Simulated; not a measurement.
# CuO: single-point calculation (part 2 of 2)

Continued. System: CuO (Cc, 8 atoms in the cell). Method: DFT, PBE+U, PAW, plane waves, scalar-relativistic, Ueff = 4 eV on Cu d, spin-polarised; cutoff 420 eV, 4×8×4 k-mesh, Fermi–Dirac smearing of 0.1 eV, collinear spins. The structure derives from an entry of the Crystallography Open Database. It belongs to a series of runs on one base structure; here: moments +--- scaled by 0.4, plain SCF.

Geometry of the input (Å; fractional positions):
```
4.6927  -3.4283  0.0000
2.3464  1.7142  0.0000
-0.8519  0.0000  5.0659
Cu 0.0017  0.4967  0.0000
Cu 0.5017  0.4967  0.0000
Cu 0.2483  0.0033  0.5000
Cu 0.7483  0.0033  0.5000
O  0.2860  0.4073  0.2602
O  0.7859  0.4073  0.2602
O  0.2036  0.5719  0.7602
O  0.7036  0.5719  0.7602
```

Log, continued
```
SCF iter  42: F=—  HF=-28761.339700 eV  |F-HF|=—  |Δ(HF+E_count)|=   8.28e-7  Δρ=1.44e-5 (↑1.44e-5 ↓1.09e-5)  dr2=1.71e-7  dr2_m=7.94e-8  M=-0.954 μB ∫|m|=2.243 μB  β_m=1.00  ethr=9.16e-11  ⟨swp⟩=2.0  Hψ=14277  notcnv=0
SCF iter  43: F=—  HF=-28761.339701 eV  |F-HF|=—  |Δ(HF+E_count)|=   2.33e-7  Δρ=3.67e-5 (↑3.67e-5 ↓1.23e-5)  dr2=7.03e-7  dr2_m=3.35e-7  M=-0.955 μB ∫|m|=2.243 μB  β_m=1.00  ethr=9.16e-11  ⟨swp⟩=2.0  Hψ=14520  notcnv=0  recentre
SCF iter  44: F=-28761.339700 eV  HF=-28761.339700 eV  |F-HF|=7.64e-8  |Δ(HF+E_count)|=   2.94e-7  Δρ=6.81e-6 (↑6.81e-6 ↓4.04e-6)  dr2=6.18e-8  dr2_m=2.09e-9  M=-0.954 μB ∫|m|=2.242 μB  ethr=9.16e-11  ⟨swp⟩=5.0  Hψ=48130  notcnv=0
the last iteration of the SCF fills more bands at one k-point than at another: 49 at σ=↑ k=0 and 50 at σ=↑ k=8; 50 at σ=↓ k=0 and 51 at σ=↓ k=9 (a band counts as filled where it holds over half of its capacity, the bands of one level by their mean; [...]
The SCF converged. Along the directions that its mixing steps explored, a Ritz value of the dielectric operator 1 − χ₀K read negative at each of the last 4 readings (its real part and the size of its imaginary part sum to between -0.64 and -0.57).
SCF 1 converged in 44 iterations: F = -28761.339700 eV  dr2 = 6.18e-8
  greatest PAW one-centre occupation: 1.000 electrons in one spin orbital (limit 2), on the Cu atom at site 1 (counted from 0), in its partial waves of l = 0
```

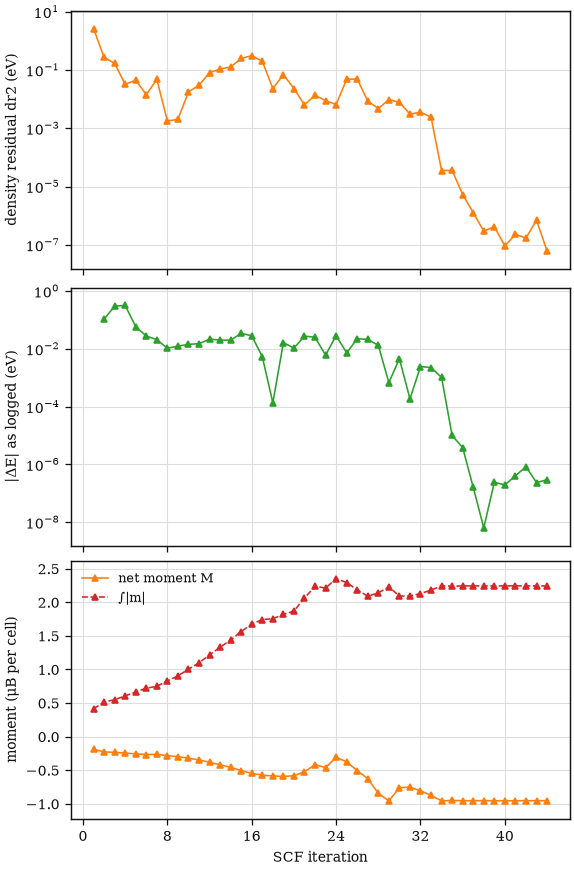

Fig. 1: Convergence of the self-consistent field: density residual dr2, size of the energy change and magnetic moment against the SCF iteration. The residual falls unevenly and jumps up by a factor of two or more 9 times on the way down. The net moment goes from −0.2 to −1.0 μB per cell.

```
No search for a lower state was made along the close's negative reading: the deck asks for none (scf.lower_state_search: off) (following: asked_to_warn; scf.lower_state_search in the input reference).
SCF converged after 44 iterations
Magnetization: -0.9535 μB (49.5232 up, 50.4768 down)
Absolute magnetization: 2.2187 μB (∫|ρ↑−ρ↓|, with the PAW one-centre terms)
Spin contamination: 0.7503 ħ² per cell (⟨S²⟩ above its minimum at these occupations)
Per-site moments (μB) at R_I (Å): [(0.4959159597322857, 0.7781644329193188), (-0.13266057487947705, 0.7781644329193187), (-0.4902018920305839, 0.7781644329193188), (-0.4852964929749407, 0.778164432919319), (-0.07698448395173853, 0.7781644329193188), (-0.09193463698884174, 0.778164432919319), (-0.07226277417415287, 0.7781644329193188), (-0.06653473182972106, 0.7781644329193187)]
Free energy (F): -28761.339700 eV
Harris-Foulkes:  -28761.339700 eV  (|F-HF|=7.64e-8)
Internal energy: -28761.252204 eV  (E = F + TS)
E sigma→0 (E₀):  -28761.295952 eV
Entropy (-TS):   -0.087497 eV (-10.937 meV/atom)
Fermi energy:    11.793072 eV
--- Per-component energies (eV) ---
  E_band       = -1780.964488
  E_kinetic    = 1887.402577
  E_local      = -19386.439858  (includes V_loc(G=0)·N_el)
  E_nonlocal   = 1762.694171
  E_hartree    = 8401.918053
  E_xc         = -647.290323
  E_vxc        = -830.921274  (∫ρ·V_xc dr)
  E_hubbard    = 2.900717  (on-site DFT+U / exact-exchange correction)
  E_vhub       = -69.602827  (the Hubbard potential's part of the band-sum identity)
  E_paw        = -7283.499274  (= ΣΔE_a)
  E_vpaw       = -1947.924136  (= ΣTr[D̂ρ^β])
  E_aug_tail   = 0.010869  (compensation charges beyond the density's cutoff)
  E_ewald      = -13498.949135
  E_smearing   = -0.087497  (= −TS)
  E_closure    = -0.000000  (closes the sum)
  Σ components = -28761.339700   (vs F -28761.339700, Δ=0.00e0)
--- Forces (eV/Å), atoms counted from 1 ---
  atom   1  Cu    -0.76875078     0.28940269     0.69233798
  atom   2  Cu    -0.77785357     0.27867225     0.69314658
  atom   3  Cu    -0.77907996    -0.27199098     0.71585219
  atom   4  Cu    -0.72812393    -0.24763256     0.72555033
  atom   5  O      0.76379599     0.26325176    -0.76651459
  atom   6  O      0.81893428     0.13998151    -0.79027134
  atom   7  O      0.71552103    -0.16571594    -0.64031531
  atom   8  O      0.75555404    -0.28596957    -0.62978240
  max |Σ_I F_I| component: 3.42e-6 eV/Å
--- Stress (GPa, compression-positive) ---
        7.999131       0.173118      -2.193783
        0.173115       7.489977       0.169526
       -2.193783       0.169524       8.188055
  P = ⅓ Tr σ = 7.8924 GPa (78.924 kbar)
--- Band table (eV; the first three rows and the last of 136) ---
  k-point 0 ↑: bands = ["-100.9034", "-100.1486", "-100.1254", "-99.8418", "-58.5811", "-58.5692", "-57.6488", "-57.6296", "-57.6135", "-57.6059", "-57.5895", "-57.3711", "-57.3616", "-57.3516", "-57.3389", "-56.9727", "-7.7105", "-6.9438", "-6.3475", "-6.2141", "3.5851", "4.6539", "4.7711", "5.4548", "5.7914", "6.4185", "6.6407", "6.8686", "7.1030", "7.2585", "7.4571", "7.5476", "7.7044", "7.8024", "7.8959", "7.9531", "8.0641", "8.1031", "8.2310", "8.5062", "8.6305", "9.0294", "9.2605", "9.2994", "9.3673", "9.5453", "9.7016", "10.1109", "11.2948", "12.3151", "12.8978", "13.2379", "13.6632", "16.9726", "18.1926", "18.4580", "19.0614", "20.2753", "23.2515", "23.4773", "24.7790"]
  k-point 1 ↑: bands = ["-100.9034", "-100.1486", "-100.1255", "-99.8418", "-58.5811", "-58.5692", "-57.6488", "-57.6295", "-57.6135", "-57.6059", "-57.5895", "-57.3711", "-57.3617", "-57.3514", "-57.3389", "-56.9726", "-7.5406", "-6.8762", "-6.5845", "-6.2928", "4.1208", "4.4196", "4.9709", "5.7337", "5.8839", "6.3683", "6.5239", "6.7781", "7.0271", "7.3252", "7.4211", "7.5752", "7.6965", "7.7609", "7.9003", "7.9569", "8.0317", "8.0880", "8.1658", "8.2757", "8.4592", "8.9443", "9.0283", "9.2265", "9.3083", "9.6316", "9.7926", "9.8595", "11.2278", "12.2433", "13.0281", "13.0942", "14.5079", "16.9796", "17.3526", "18.8833", "19.2110", "21.5084", "21.9157", "24.2201", "25.4888"]
  k-point 2 ↑: bands = ["-100.9035", "-100.1486", "-100.1255", "-99.8419", "-58.5811", "-58.5692", "-57.6488", "-57.6295", "-57.6135", "-57.6059", "-57.5894", "-57.3711", "-57.3618", "-57.3513", "-57.3389", "-56.9726", "-7.1055", "-7.0848", "-6.7838", "-6.3955", "4.3221", "5.0100", "5.4044", "5.4416", "6.0021", "6.1077", "6.2669", "6.8697", "6.9658", "7.2636", "7.2920", "7.5825", "7.6993", "7.7611", "7.8395", "7.9761", "7.9823", "8.0346", "8.1321", "8.3150", "8.5529", "8.6808", "8.8147", "8.9585", "9.2458", "9.3399", "10.0238", "10.1134", "11.1028", "12.1615", "12.8751", "13.1716", "15.9808", "15.9932", "17.2358", "18.6459", "20.2421", "20.6725", "23.8011", "23.8158", "25.0464"]
  k-point 67 ↓: bands = ["-100.8094", "-100.7792", "-100.2317", "-100.0166", "-58.4880", "-58.4551", "-58.4534", "-58.4232", "-57.7252", "-57.7031", "-57.5932", "-57.5892", "-57.5712", "-57.5606", "-57.4323", "-57.0658", "-6.7267", "-6.7231", "-6.4864", "-6.4508", "4.7121", "4.7389", "5.3046", "5.3382", "5.5502", "5.6234", "5.7538", "5.8630", "6.2824", "6.3807", "7.0346", "7.1048", "7.5113", "7.5460", "7.6984", "7.7396", "7.7996", "7.9086", "7.9610", "8.1049", "8.6678", "8.8261", "8.8853", "8.9811", "9.1957", "9.2136", "9.6165", "9.7507", "10.6356", "10.6568", "11.4104", "12.2658", "17.4570", "17.6106", "18.2530", "18.2798", "20.9446", "21.0528", "21.3470", "21.4197", "24.4861"]
Occupation matrices written to [file]
```

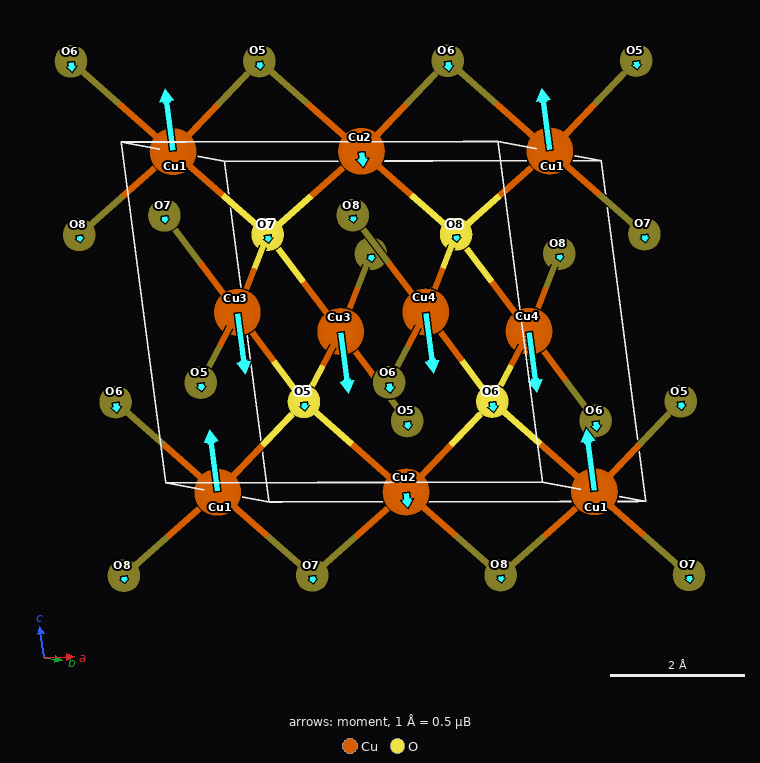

Fig. 2: Magnetic moments of the sites as teal arrows (ball-and-stick view of the cell of the calculation, seen at an oblique angle; neighbours outside the cell are drawn fainter; atoms are numbered from 1 in the order of the input); small moments hardly show. The run is collinear, so the axis drawn is arbitrary. Site moments: Cu1 (0.50 μB); Cu3, Cu4 (−0.49 μB); Cu2 (−0.13 μB); O6 (−0.09 μB); O5 (−0.08 μB); O7, O8 (−0.07 μB). They are counted near the atoms and needn't add up to the moment of the cell.

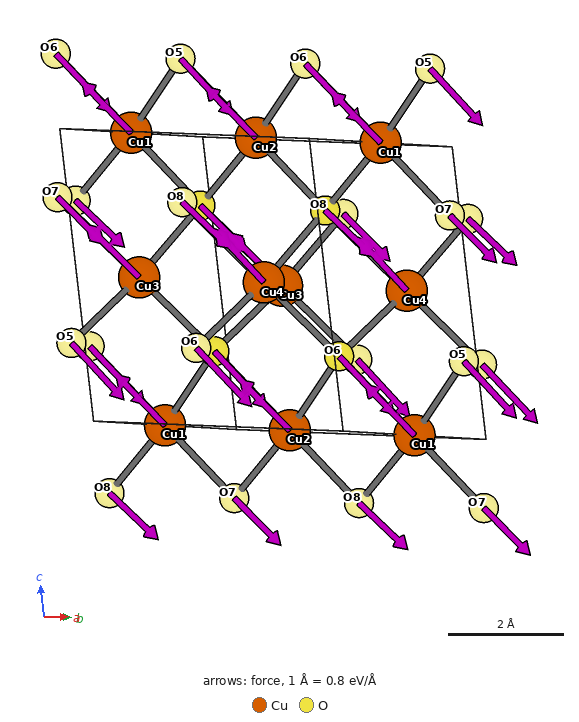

Fig. 3: Forces on the atoms as pink arrows (ball-and-stick view of the cell of the calculation, seen at an oblique angle; neighbours outside the cell are drawn fainter; atoms are numbered from 1 in the order of the input). The largest act on O6 (1.15 eV/Å); O5 (1.11 eV/Å); Cu3 (1.09 eV/Å); Cu2 (1.08 eV/Å), among others. The geometry is not a stationary point of this energy.

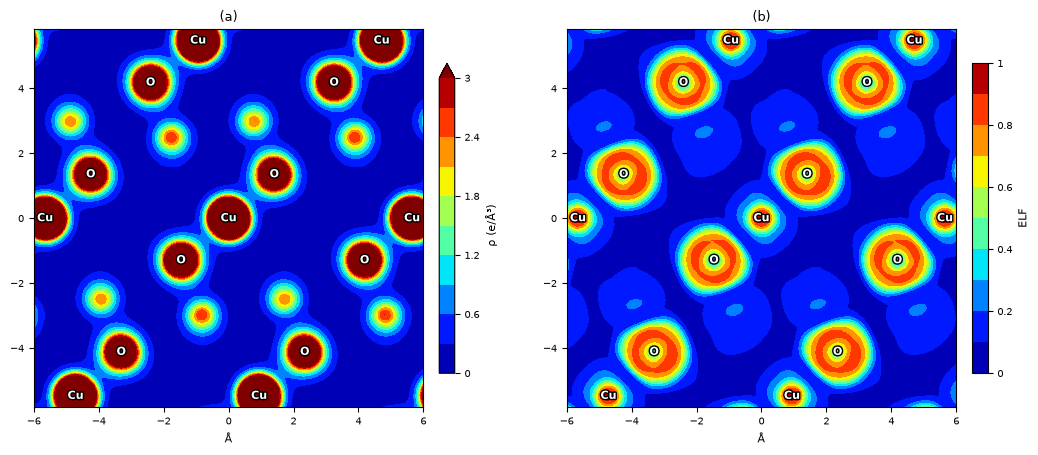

Fig. 4: (a) valence pseudo-density; (b) ELF on the (11̄0) plane of the conventional cell of the magnetic structure. The section cuts through Cu and O sites. Cu–O (1.96 Å): ρ at the midpoint is about 0.64 e/Å³; the ELF is about 0.20 at the midpoint (no shared pair; the contact is polar). Away from the nuclei the density in this plane falls to 0.06 e/Å³ at its lowest. The strong features right at Cu lie inside the PAW spheres (semicore, d or f shells) and say nothing about bonding. The plotted fields are those of the smooth pseudo-waves, so they aren't physical inside the PAW spheres.

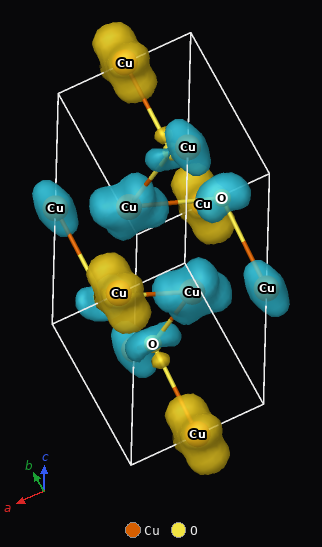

Fig. 5: Isosurfaces of the magnetisation density (up minus down) at +0.1 (yellow) and −0.1 e/Å³ (cyan), seen at an oblique angle. Sticks mark near contacts. The outline is the cell set on symmetry axes of the magnetic structure. The largest spin moments sit on Cu: +0.5 μB and −0.5 μB (×2) in one cell of 8 atoms: ferrimagnetic. The cell of the calculation (8 atoms) carries 1.0 μB net.

Key numbers

```json
{"quantity": "outcome", "value": "converged"}
{"quantity": "space group (tolerance 0.01 Å)", "value": "Cc (9)"}
{"quantity": "electrons treated", "value": "100"}
{"quantity": "free energy", "value": "−28761.3397 eV"}
{"quantity": "Fermi energy", "value": "11.793 eV"}
{"quantity": "net moment of the cell", "value": "−0.95 μB"}
{"quantity": "integrated absolute moment", "value": "2.22 μB"}
{"quantity": "pressure", "value": "7.89 GPa"}
{"quantity": "largest force (length of the vector)", "value": "1.147 eV/Å"}
{"quantity": "wall time", "value": "2.9 min (CPU time 5.7 min)"}
{"quantity": "peak memory", "value": "0.79 GiB"}
```

Notes

The electronic state found may not be the lowest one. The program warns: a screening estimate came out negative during mixing. The cell is under a pressure of 7.9 GPa at this level, so it is not at its volume of zero pressure.

Hardware: 2 threads of Arm Neoverse V1. The host was shared with other jobs. The program was a development build.
